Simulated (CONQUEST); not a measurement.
**MoSi₂: converge calculation**

System: MoSi₂ (6 atoms in the cell).
Method: Kohn-Sham DFT of a periodic cell, PBE, PseudoDojo NC PBE, no spin polarisation (CONQUEST 1.3).

The structure derives from an entry of the Crystallography Open Database. It belongs to a series of runs on one base structure; here: smearing_width = 0.4.

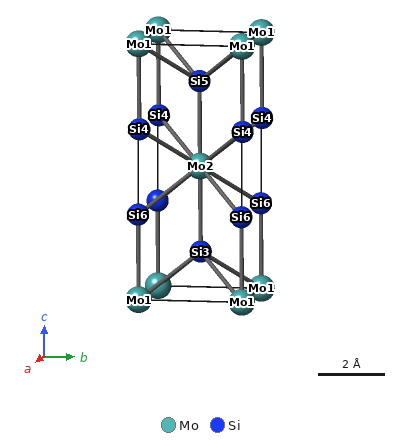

Fig. 1: The input geometry (ball-and-stick view of the cell of the calculation, seen slightly off an axis; atoms are numbered from 1 in the order of the input).

## The input
```
IO.Title Si2Mo
IO.Coordinates coords.dat
IO.FractionalAtomicCoords T
IO.Iprint 2
IO.Iprint_init 1
General.NumberOfSpecies 2
General.PseudopotentialType hamann
AtomMove.TypeOfRun static
AtomMove.FullStress T
Grid.GridCutoff 120
DM.SolutionMethod diagon
Diag.MPMesh T
Diag.GammaCentred T
Diag.MPMeshX 7
Diag.MPMeshY 7
Diag.MPMeshZ 3
Diag.kT 0.01469973
minE.SCTolerance 1e-6
Diag.SmearingType 1
Diag.MPOrder 1
SC.MaxIters 100
IO.AtomChargeOutput T
%block ChemicalSpeciesLabel
1 95.940 Mo
2 28.090 Si
%endblock
```

Launch command:
```bash
OMP_NUM_THREADS=1 Conquest
```

## Log
```
Simulation cell dimensions:     6.0471 a0 x     6.0471 a0 x    14.8551 a0

      Atomic coordinates (a0)
         Atom         X         Y         Z  Species
            1    0.0232    0.0192    0.0065        1
            2    3.0468    3.0427    7.4341        1
            3    2.9964    3.0774    2.4649        2
            4    6.0200    0.0539    9.8925        2
            5    3.0115    3.0066   12.3659        2
            6    6.0351    6.0302    4.9384        2

         Monkhorst-Pack mesh:   7 x   7 x   3 gamma-centred
        This calculation includes non-local pseudopotentials,
         with a maximum core radius of      7.91802317

    Job title: Si2Mo
    Job to be run: static calculation

    Ground state search:
      Support functions represented with PAO basis
      1:1 PAO to SF mapping
      Non-spin-polarised electrons
      Solving for the K matrix using diagonalisation
      Using order  1 Methfessel-Paxton smearing

    Integration grid size:     32 x   32 x   80

    Integration grid spacing:  0.189 a0 x 0.189 a0 x 0.186 a0

    Number of species:  2
    --------------------------------------------------------
    |   #  mass (au)  Charge (e)  SF Rad (a0)  NSF  Label  |
    --------------------------------------------------------
    |   1     95.940      14.000        8.126   13  Mo     |
    |   2     28.090       4.000        7.370    9  Si     |
    --------------------------------------------------------
          SCF tolerance:                 0.00000100
          SCF iterations:               100

    The functional used will be GGA PBE96

           radial cut-off to be used is taken to be max PAO cut-off radius for this species:    7.918023

           greatest ang. mom. for making density from PAOs:  2

           radial cut-off to be used is taken to be max PAO cut-off radius for this species:    7.120431

           greatest ang. mom. for making density from PAOs:  2
    Minimum blocs/proc is     1280. Maximum blocs/proc is     1280
    set_atom_dens: In set_atomic_density, electrons :      44.000000000000
 matrix_size & matrix_size_padH =           62          62

    Screened ion int: energy:    -121.582825368685 Ha

    new_SC_potl: Starting.  Tolerance:  0.10000E-05

    PulayMixSC: Starting Pulay mixing, A_up =  0.500 A_dn =  0.500
    PulayMixSC: Spin non-polarised calculation.
          Harris-Foulkes Energy            :      -157.561461864189084 Ha
          GroundState Energy (kT --> 0)    :      -157.561104274277938 Ha
          Free Energy (E-TS)               :      -157.560925479322378 Ha
          DFT Total Energy                 :      -157.344644549191003 Ha
          Total number of electrons        :        43.999999999999837
    PulayMixSC: Pulay iteration     1 residual:              0.43647E-02
          Harris-Foulkes Energy            :      -157.558406112927685 Ha
          GroundState Energy (kT --> 0)    :      -157.558286750022546 Ha
          Free Energy (E-TS)               :      -157.558227068569977 Ha
          DFT Total Energy                 :      -157.290954169317303 Ha
          Total number of electrons        :        44.000023972537377
    PulayMixSC: Pulay iteration     2 residual:              0.38112E-02
          Harris-Foulkes Energy            :      -157.500709381627246 Ha
          GroundState Energy (kT --> 0)    :      -157.500390146033993 Ha
          Free Energy (E-TS)               :      -157.500230528237381 Ha
          DFT Total Energy                 :      -157.488028172148404 Ha
          Total number of electrons        :        44.000030260739550
    PulayMixSC: Pulay iteration     3 residual:              0.11932E-02
          Harris-Foulkes Energy            :      -157.496989020394352 Ha
          GroundState Energy (kT --> 0)    :      -157.496594562716837 Ha
          Free Energy (E-TS)               :      -157.496397333878065 Ha
          DFT Total Energy                 :      -157.496385626067763 Ha
          Total number of electrons        :        44.000045083146524
    PulayMixSC: Pulay iteration     4 residual:              0.20649E-03
          Harris-Foulkes Energy            :      -157.496821610322996 Ha
          GroundState Energy (kT --> 0)    :      -157.496445452354322 Ha
          Free Energy (E-TS)               :      -157.496257373369957 Ha
          DFT Total Energy                 :      -157.496819116542952 Ha
          Total number of electrons        :        44.000045927067227
    PulayMixSC: Pulay iteration     5 residual:              0.28305E-04
          Harris-Foulkes Energy            :      -157.496819037488933 Ha
          GroundState Energy (kT --> 0)    :      -157.496443375365715 Ha
          Free Energy (E-TS)               :      -157.496255544304120 Ha
          DFT Total Energy                 :      -157.496818950670075 Ha
          Total number of electrons        :        44.000047297278961
    PulayMixSC: Pulay iteration     6 residual:              0.28789E-05
          Harris-Foulkes Energy            :      -157.496818705358805 Ha
          GroundState Energy (kT --> 0)    :      -157.496443223647958 Ha
          Free Energy (E-TS)               :      -157.496255482792520 Ha
          DFT Total Energy                 :      -157.496818702185152 Ha
          Total number of electrons        :        44.000047900633895
    PulayMixSC: Pulay iteration     7 residual:              0.66950E-06
    PulayMixSC: Reached SCF tolerance of  0.66950E-06 after      7 iterations
      | Number of electrons      =        44.000048
      |* band energy as 2Tr[K.H] =       -38.774472434481027 Ha
      |  screened ion-ion energy =      -121.582825368684766 Ha
      |  Ha correction           =         1.671109614650710 Ha
      |  XC correction           =         1.189368139952304 Ha
      | GS Energy with kT -> 0   =      -157.496443223647958 Ha
      | Free Energy as E-TS      =      -157.496255482792520 Ha
      |* Harris-Foulkes energy   =      -157.496818705358805 Ha
      |* DFT total energy        =      -157.496818702185152 Ha
      |  estimated accuracy      =        -0.000000003173653 Ha

    force: Forces on atoms (Ha/a0)
    force:  Atom   X              Y              Z
    force:     1  -0.0045311975   0.0002522613  -0.0029995014
    force:     2  -0.0045311975   0.0002522613  -0.0029995014
    force:     3   0.0034797921  -0.0049457414  -0.0037283409
    force:     4   0.0034797921  -0.0049457414  -0.0037283409
    force:     5   0.0011959866   0.0049162224   0.0065644395
    force:     6   0.0011959866   0.0049162224   0.0065644394

    force: Maximum force :        0.00656444(Ha/a0) on atom         5 in z direction
    force: Force Residual:        0.00704163 Ha/a0
    force: Total stress:         -9.51878245     0.03618268    -0.07319029 GPa
                             0.03618263    -9.51239164     0.21114351
                            -0.07319042     0.21114352   -10.47551405
    force: Average pressure:      9.83556271 GPa

    force: Finished force
    get_E_and_F: Change in energy during last step of electronic optimisation:  0.33213E-06

    BIBLIOGRAPHY: Please consider citing the following references in the conquest.bib file

    CONQUEST:         Bowler2002pt, Miyazaki2004, Nakata2020
    Basis:            Bowler2019
    DM:               Bowler:2006xr
    Pseudopotentials: Hamann2013, Bowler2019
    XC functional:    Perdew1996
```

## File coords.dat
```
    6.0471235988     0.0000000000     0.0000000000
    0.0000000000     6.0471235988     0.0000000000
    0.0000000000     0.0000000000    14.8551370657
6
  0.0038425000   0.0031695000   0.0004405000 1 T T T
  0.5038425000   0.5031695000   0.5004405000 1 T T T
  0.4955100000   0.5089070000   0.1659290000 2 T T T
  0.9955100000   0.0089070000   0.6659290000 2 T T T
  0.4980135000   0.4972005000   0.8324345000 2 T T T
  0.9980135000   0.9972005000   0.3324345000 2 T T T
```

## Results in brief

| quantity | value |
| --- | --- |
| outcome | converged |
| space group (tolerance 0.01 Å) | P1 (1) |
| electrons treated | 44 |
| free energy | −4285.6914 eV |
| Fermi energy of the self-consistent step | −5.992 eV |
| gap on the k-point mesh | none (metallic) |
| pressure | 9.84 GPa |
| largest force (length of the vector) | 0.426 eV/Å |
| hardware | 1 thread of AMD EPYC (Zen 3), 24 GiB of memory available, shared host |
| wall time | 54 s |
| peak memory | 0.72 GiB |

## Notes

Settings chosen away from the usual ones: smearing_width = 0.4. The settings depart from the standard set-up of this series, which can bear on the numbers. Points of doubt noted for this run: small atomic basis.
